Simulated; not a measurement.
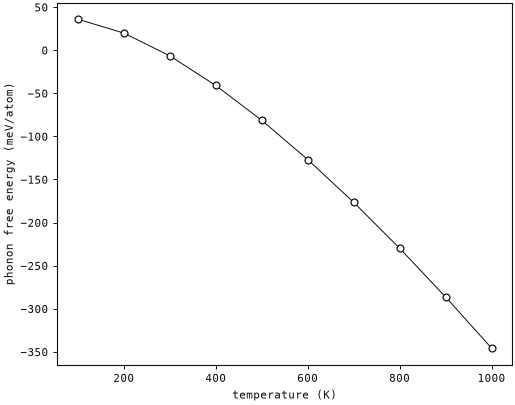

The plot gives the computed phonon free energy against temperature for ZnS, space group F-43m (No. 216).

The given structure:
```yaml
crystal:
  lattice:
    - [0.00000, 2.67818, 2.67818]
    - [2.67818, 0.00000, 2.67818]
    - [2.67818, 2.67818, 0.00000]
  atoms:
    - { symbol: Zn, position: [0.00000, 0.00000, 0.00000] }
    - { symbol: S, position: [0.75000, 0.75000, 0.75000] }
```

Computed with an electronic-structure code: plane-wave density functional theory, PAW datasets, Gaussian smearing 0.05 eV: harmonic lattice thermodynamics at fixed volume from displacements in the supercell given; kB is Boltzmann's constant. Level: PBEsol, no spin polarisation.

PAW set soft_2; wave cutoff 420 eV; symmetry use detected; k mesh of unit cell 9×9×9; supercell (3, 3, 3).

From this curve and the settings, what does the calculation give for the phonon entropy and phonon heat capacity at the same points?

The phonon entropy rises from 1.142 kB/atom at temperature 100 K to 7.041 kB/atom at 1000 K. The phonon heat capacity rises from 1.531 kB/atom at temperature 100 K to 2.971 kB/atom at 1000 K.

```tsv
temperature (K)	phonon entropy (kB/atom)	phonon heat capacity (kB/atom)
100	1.142	1.531
200	2.527	2.408
300	3.569	2.705
400	4.366	2.827
500	5.004	2.887
600	5.534	2.921
700	5.986	2.941
800	6.379	2.955
900	6.728	2.964
1000	7.041	2.971
```

Run time: the PBEsol phonon run behind this took 3.3 min of wall time on 4 threads of Arm Neoverse V2, with a peak memory of 5.9 GiB. Launch command: `dft run input.yaml --threads 4 --pin off --max-ram 7168MiB --backend cpu --events-out ev --progress --plain --runs-dir out`. The host was shared, so the time is rough. The program was a development build.
